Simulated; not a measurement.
**Band-structure calculation of FeNi**

System: FeNi (P4/mmm, 2 atoms in the cell).
Method: DFT r2SCAN, scalar-relativistic, plane waves, PAW, spin-polarised.

The structure derives from an entry of the Crystallography Open Database. Figures and captions count atoms from 1; the log counts them from 0 in places.

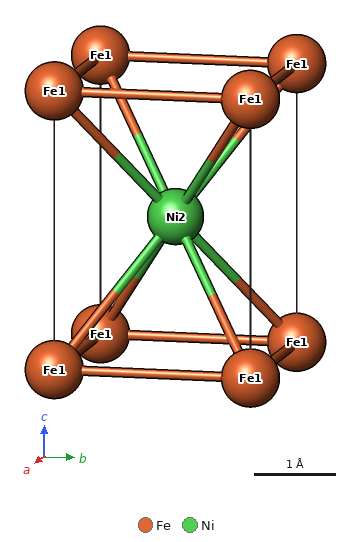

**Figure 1.** The input geometry (ball-and-stick view of the cell of the calculation, seen slightly off an axis; atoms are numbered from 1 in the order of the input).

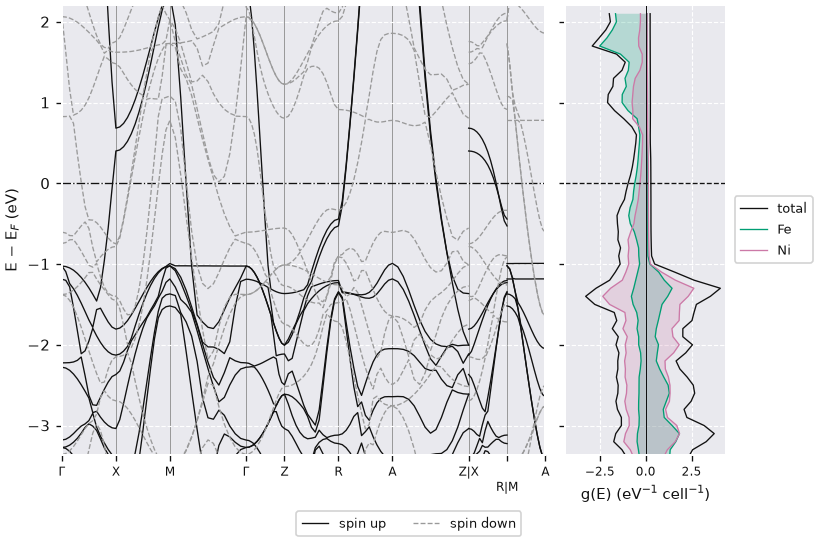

**Figure 2.** Band structure along Γ–X–M–Γ–Z–R–A–Z|X–R|M–A and density of states (projected on Löwdin-orthogonalised atomic shells), with energies from the Fermi level. Bands cross the Fermi level: a metal at this level of theory.

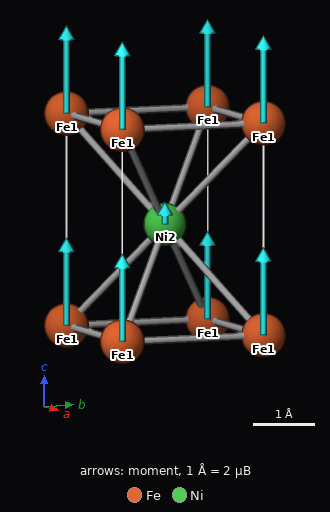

**Figure 3.** Magnetic moments of the sites as teal arrows (ball-and-stick view of the cell of the calculation, seen slightly off an axis; atoms are numbered from 1 in the order of the input); small moments hardly show. The run is collinear, so the axis drawn is arbitrary. Site moments: Fe1 (2.95 μB); Ni2 (0.77 μB). They are counted near the atoms and needn't add up to the moment of the cell.

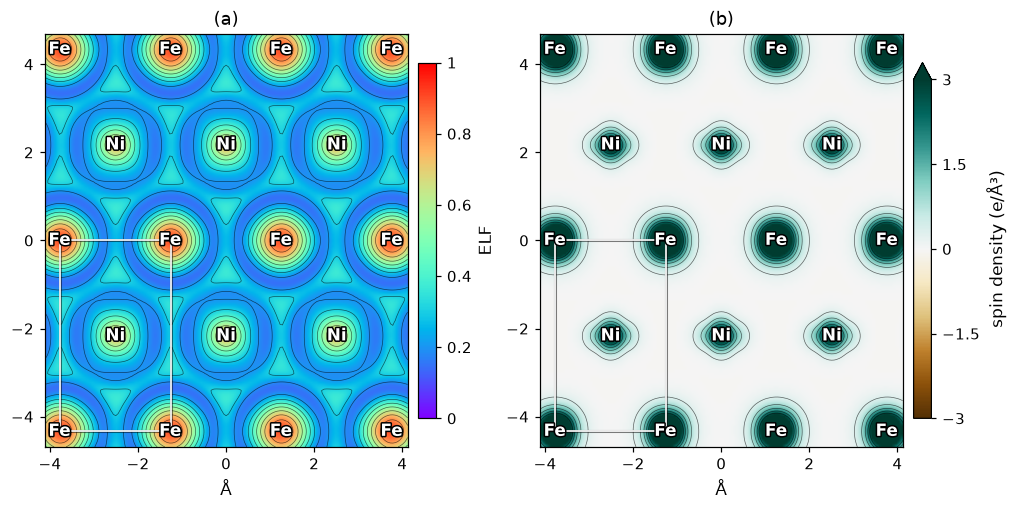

**Figure 4.** (a) ELF; (b) magnetisation density (up minus down) on the (011) plane of the conventional cell. The plane passes through Fe and Ni nuclei. Fe–Ni (2.51 Å): the ELF is about 0.25 at the midpoint (no shared electron pair). Ni–Ni (2.51 Å): the ELF is about 0.30 at the midpoint (no localised pair between them). Fe–Fe (2.51 Å): the ELF is about 0.25 at the midpoint; no localised pair between them. The strong features right at Fe and Ni lie inside the PAW spheres (semicore, d or f shells) and say nothing about bonding. The cell of the calculation (2 atoms) carries 3.5 μB net. In a PAW calculation such maps are meaningful between the atoms, not at the nuclei.

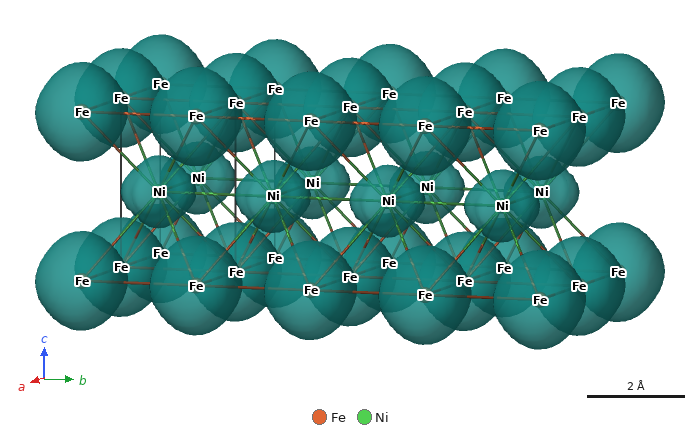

**Figure 5.** Isosurfaces of the spin density at +0.08 (teal) and −0.08 e/Å³ (pink), seen slightly off an axis. Sticks mark near contacts. The outline is the cell set on symmetry axes. The cell of the calculation (2 atoms) carries 3.5 μB net. Only one sign reaches the isovalue.

The input and output of the run follow.

### Input
```yaml
crystal:
  lattice:
    - [2.5129358333, 0.0, 0.0]
    - [0.0, 2.5129358333, 0.0]
    - [0.0, 0.0, 3.5348267857]
  atoms:
    - { symbol: Fe, position: [0.0, 0.0, 0.0], spin: 3.25 }
    - { symbol: Ni, position: [0.5, 0.5, 0.5], spin: 0.85 }
basis:
  ecutwfc: 500
kpoints:
  mp_grid: { grid: [16, 16, 12] }
  band_path:
    path:
      - [[0.0, 0.0, 0.0], [0.0, 0.5, 0.0], [0.5, 0.5, 0.0], [0.0, 0.0, 0.0], [0.0, 0.0, 0.5], [0.0, 0.5, 0.5], [0.5, 0.5, 0.5], [0.0, 0.0, 0.5]]
      - [[0.0, 0.5, 0.0], [0.0, 0.5, 0.5]]
      - [[0.5, 0.5, 0.0], [0.5, 0.5, 0.5]]
    npoints: 14
hamiltonian:
  xc: r2scan
scf:
  occupations: { method: gaussian, width: 0.1 }
  n_extra_bands: 6
output:
  forces: true
  stress: true
  eigenvalues: true
  populations: true
  dos: { projected: true, de: 0.02, nscf_kmesh: { grid: [24, 24, 18] } }
  bader: true
  write_density: true
  write_potential: true
  elf: true
  volumetric_format: npy
magnetization:
  spin_polarized: true
checkpoint:
  read: start.run
  write: ck
  compress: false
  write_wavefunctions: false
  write_every: 100000
```

Launched with:
```bash
dft run input.yaml --threads 1 --pin off --max-ram 2560MiB --backend cpu --events-out ev --progress --plain --runs-dir out
```

### The program's output
```
Warning: the band count 23 (scf.n_extra_bands) hosts the net moment |M| = 4.1000 μB (N_el = 34) but caps the reachable moment at 2·n_bands − N_el = 12.0000 μB, below the 24 bands that the automatic rule leaves for it — a moment growing past the seed, or the majority channel's smearing tail, pins there with fewer empty majority states than that count leaves; raise or omit scf.n_extra_bands unless the cap is intended
Warning: checkpoint.read: spin seed differs: saved 280b728ee4a2…, current 6c5ba9cd1b1f…; the loaded state replaces the seed-built initial guess (but the starting_ns of a DFT+U solve that opens without the state's occupation matrices), so the run may converge into the producing seed's basin, or, where the symmetry group that follows from this deck's starting moments and starting_ns does not hold the saved magnetisation, lose that magnetisation at its first build. Where atoms have moved since the state was saved, this difference can also decide whether moments are moved with them. A self-consistent run of this deck without the state starts from its starting moments and, under a DFT+U term, its starting_ns
scf.n_extra_bands = 6 over 17 filled bands (N_el = 34.0): the run solves 23 bands
Engine: dft, aarch64-unknown-linux-gnu
Pseudopotentials: kind: paw
Pseudopotential: Fe, paw, valence charge 16, recommended cutoff 500 eV (meta_gga), Fe.paw
Pseudopotential: Ni, paw, valence charge 18, recommended cutoff 500 eV (meta_gga), Ni.paw
Functional definition: r2SCAN
  parameter k0 = 0.174
  parameter k1 = 0.065
  parameter a1 = 4.9479
  exchange = r2scan_x(k0 = k0, k1 = k1, a1 = a1)
  correlation = r2scan_c
Crystal: 2 atoms, lattice volume = 22.322 Å³
Basis set: ecut = 500 eV, 569 PW (Γ), exchange–correlation on 80×80×108 points (64 copies of the dense FFT grid, shifted against one another)
Bands: 23, of which v1, the nominal top of the filled ones, is band 17 counted from 1 (16 counted from 0)
Symmetry: 16 space group operations
Space group: P4/mmm (ITA 123), of the structure as read, at distance tolerance 2.8e-5 Å
Magnetic group: BNS 123.339 (UNI 999), of the structure as read, at distance tolerance 2.8e-5 Å
k-points: 315 of 3072
Non-local potential: Fe, projectors of the file, l = 0: 3, l = 1: 2, l = 2: 3, l = 3: 1
Non-local potential: Ni, projectors of the file, l = 0: 3, l = 1: 2, l = 2: 3, l = 3: 1
PAW form: soft (Blöchl's): semilocal exchange-correlation on the pseudo side does not see the compensation charge
PAW frozen core: Fe, regenerated for the run's functional (the file was generated under x = pbe(κ = 0.804, μ = 0.2195149727645171), c = pbe(β = 0.06672455060314922))
PAW frozen core: Ni, regenerated for the run's functional (the file was generated under x = pbe(κ = 0.804, μ = 0.2195149727645171), c = pbe(β = 0.06672455060314922))
PAW one-centre angular grid: Fe, 590 points (default); XC on 160 Gauss nodes
PAW one-centre angular grid: Ni, 590 points (default); XC on 160 Gauss nodes
Initial density: read from a saved state, or passed on in memory by an earlier SCF of this step, an earlier step, the calling program or the single point that the run made first
Stability of the state it starts from, as read at its close in the collinear treatment: not read, because the mixer in use, unlike msr1, does not test its closes by its own steps (another_mixer); its run was given moments
Starting moments: Σ|m| = 4.1 μB on 2 of 2 sites; this step starts from the density that it was given
Initial wavefunctions: pseudopotential atomic-orbital guess
Functional: x = r2scan, c = r2scan; τ floored in thin density (d = 2e-4 eV/Å³)
iter 1 solved again at ethr=3.56e-9 eV; its pass at ethr=3.10e-3 eV (dr2=1.21e-6 eV) is discarded
SCF iter   1: F=—  HF=-10331.395990 eV  |F-HF|=—  |Δ(HF+E_count)|=         —  Δρ=3.60e-7 (↑3.10e-7 ↓3.60e-7)  dr2=5.71e-11  dr2_τ=2.95e-13  dr2_m=7.05e-12  M=3.532 μB ∫|m|=4.064 μB  β_m=1.20  ethr=3.56e-9  ⟨swp⟩=4.4  Hψ=114499  notcnv=0
preconditioner: auto → none  [metal: Δε(μ)=0.012 eV  Ē_g=10.070 eV  σ=0.100 eV  W_gap=0.07  n_scr=6 (ndim 8)  ℏωp=33.3 eV  f_vac=0.000  D(μ)=1.26/eV (n_scr^D=14)]
SCF iter   2: F=-10331.395990 eV  HF=-10331.395990 eV  |F-HF|=2.00e-10  |Δ(HF+E_count)|=   1.00e-8  Δρ=8.28e-7 (↑3.05e-7 ↓8.28e-7)  dr2=2.14e-10  dr2_τ=1.09e-12  dr2_m=3.02e-11  M=3.532 μB ∫|m|=4.064 μB  ethr=1.00e-12  ⟨swp⟩=9.9  Hψ=88999  notcnv=0
SCF 1 converged in 2 iterations: F = -10331.395990 eV  dr2 = 2.14e-10
  greatest PAW one-centre occupation: 1.005 electrons in one spin orbital (limit 2), on the Fe atom at site 0 (counted from 0), in its partial waves of l = 1
this state was not tested for a lower state beside it, because the mixer in use, unlike msr1, does not test its closes by its own steps (another_mixer; see scf.mixing.algorithm and scf.lower_state_search)
NSCF: frozen V_eff on 129 k-points
NSCF: frozen V_eff on 910 k-points
SCF converged after 2 iterations
Magnetization: 3.5320 μB (18.7660 up, 15.2340 down)
Absolute magnetization: 4.0648 μB (∫|ρ↑−ρ↓|, with the PAW one-centre terms)
Spin contamination: 0.1562 ħ² per cell (⟨S²⟩ above its minimum at these occupations)
Per-site moments (μB) at R_I (Å): [(2.9527478524672235, 1.033818602675885), (0.7683245792898243, 1.033818602675885)]
Free energy (F): -10331.395990 eV
Harris-Foulkes:  -10331.395990 eV  (|F-HF|=2.00e-10)
Internal energy: -10331.389676 eV  (E = F + TS)
E sigma→0 (E₀):  -10331.392833 eV
Entropy (-TS):   -0.006314 eV (-3.157 meV/atom)
Fermi energy:    18.450639 eV
--- Per-component energies (eV) ---
  E_band       = -546.710642
  E_kinetic    = 630.280010
  E_local      = -5548.496395  (includes V_loc(G=0)·N_el)
  E_nonlocal   = 862.708463
  E_hartree    = 2326.979737
  E_xc         = -191.930850
  E_vxc        = -285.148217  (∫ρ·V_xc dr)
  E_paw        = -3022.719844  (= ΣΔE_a)
  E_vpaw       = -880.921273  (= ΣTr[D̂ρ^β])
  E_aug_tail   = 0.000471  (compensation charges beyond the density's cutoff)
  E_vtau       = 20.906614  (kinetic-family band-sum trace: ∫τ·v_τ [+ j·A + Jᵃ·Aᵃ] dr)
  E_ewald      = -5387.621724
  E_core_change = -0.589544  (= ΣΔE_core)
  E_smearing   = -0.006314  (= −TS)
  E_closure    = -0.000000  (closes the sum)
  Σ components = -10331.395990   (vs F -10331.395990, Δ=0.00e0)
--- Forces (eV/Å), atoms counted from 1 ---
  atom   1  Fe     0.00000000     0.00000000     0.00000000
  atom   2  Ni     0.00000000     0.00000000     0.00000000
  max |Σ_I F_I| component: 5.09e-29 eV/Å
--- Stress (GPa, compression-positive) ---
        0.000216       0.000000       0.000000
        0.000000       0.000216       0.000000
        0.000000       0.000000      -0.002024
  P = ⅓ Tr σ = -0.0005 GPa (-0.005 kbar)
--- Band table (eV; the first three rows and the last of 630) ---
  k-point 0 ↑: bands = ["-89.2988", "-74.2853", "-48.1967", "-48.1417", "-48.1417", "-39.1176", "-38.7691", "-38.7691", "9.0621", "12.6057", "13.2776", "15.1782", "15.1782", "15.2707", "16.1727", "16.2266", "17.2625", "17.4258", "17.4258", "20.8913", "27.8453", "33.3019", "33.3019"]
  k-point 1 ↑: bands = ["-89.2988", "-74.2853", "-48.1967", "-48.1417", "-48.1417", "-39.1181", "-38.7692", "-38.7692", "9.1568", "12.6267", "13.3060", "15.2046", "15.2046", "15.2364", "16.1819", "16.1949", "17.2523", "17.3771", "17.3771", "20.3781", "28.4968", "33.4481", "33.4481"]
  k-point 2 ↑: bands = ["-89.2988", "-74.2853", "-48.1967", "-48.1416", "-48.1416", "-39.1195", "-38.7692", "-38.7692", "9.4373", "12.6788", "13.3895", "15.1370", "15.2825", "15.2825", "16.1034", "16.2082", "17.2235", "17.2390", "17.2390", "19.2267", "30.0668", "33.8791", "33.8791"]
  k-point 314 ↓: bands = ["-87.8673", "-69.7442", "-46.8490", "-46.8490", "-46.8113", "-34.6160", "-34.6160", "-34.4962", "14.7410", "15.6957", "15.6957", "15.9576", "16.8069", "16.8069", "17.8415", "19.2305", "20.3088", "21.1705", "26.8123", "26.8123", "27.0750", "27.0750", "28.7401"]
--- Löwdin populations: 2 sites ---
  site symbol       q [e]    m [muB]
     0     Fe     15.7059     2.9713
     1     Ni     17.8051     0.7532
  spilling = 0.014381 (of n_electrons = 34.000000)
--- Bader charges: 2 sites ---
  site symbol  charge [e]  shift [e]    m [muB]
     0     Fe      0.3210     0.0006     2.9122
     1     Ni     -0.3210     0.0006     0.6199
  estimated error of the sums over rays = 4.4e-4 e
```

### File bader_charges.tsv
```
# site	symbol	x_ang	y_ang	z_ang	partial_charge_e	electrons	volume_ang3	relative_density_drop	shared_charge_e	partial_wave_shift_e	spin_moment_mub
# quadrature_error_electrons = 4.4e-4
0	Fe	0.0000	0.0000	0.0000	0.32102	25.67898	10.65	-	0.32102	0.00060	2.91216
1	Ni	1.2565	1.2565	1.7674	-0.32102	28.32102	11.67	-	-0.32102	0.00060	0.61986
```

### File populations.tsv
```
# site	symbol	l	j	q_up	q_dn
# orbitals = lowdin
# n_electrons = 34.000000
# spilling = 0.014381
0	Fe	0_3S	-	0.993487	0.994134
0	Fe	0_4S	-	0.474777	0.507560
0	Fe	1_3P	-	2.998696	2.998385
0	Fe	2_3D	-	4.871651	1.867235
1	Ni	0_3S	-	0.997595	0.997606
1	Ni	0_4S	-	0.458821	0.521872
1	Ni	1_3P	-	2.999099	2.998885
1	Ni	2_3D	-	4.823658	4.007594
```

### Summary

```json
{"quantity": "outcome", "value": "converged"}
{"quantity": "space group (tolerance 0.01 Å)", "value": "P4/mmm (123)"}
{"quantity": "electrons treated", "value": "34"}
{"quantity": "free energy", "value": "−10331.3960 eV"}
{"quantity": "Fermi energy", "value": "18.451 eV"}
{"quantity": "gap on the k-point mesh", "value": "none (metallic)"}
{"quantity": "net moment of the cell", "value": "3.53 μB"}
{"quantity": "integrated absolute moment", "value": "4.06 μB"}
{"quantity": "pressure", "value": "0.00 GPa"}
{"quantity": "largest force (length of the vector)", "value": "under 0.001 eV/Å"}
{"quantity": "hardware", "value": "1 thread of Arm Neoverse V1, 24 GiB of memory available, shared host"}
{"quantity": "wall time", "value": "1.8 min"}
{"quantity": "peak memory", "value": "0.76 GiB"}
```

### Notes

The electronic state found may not be the lowest one. Notes on the run: no lower state was ruled out.
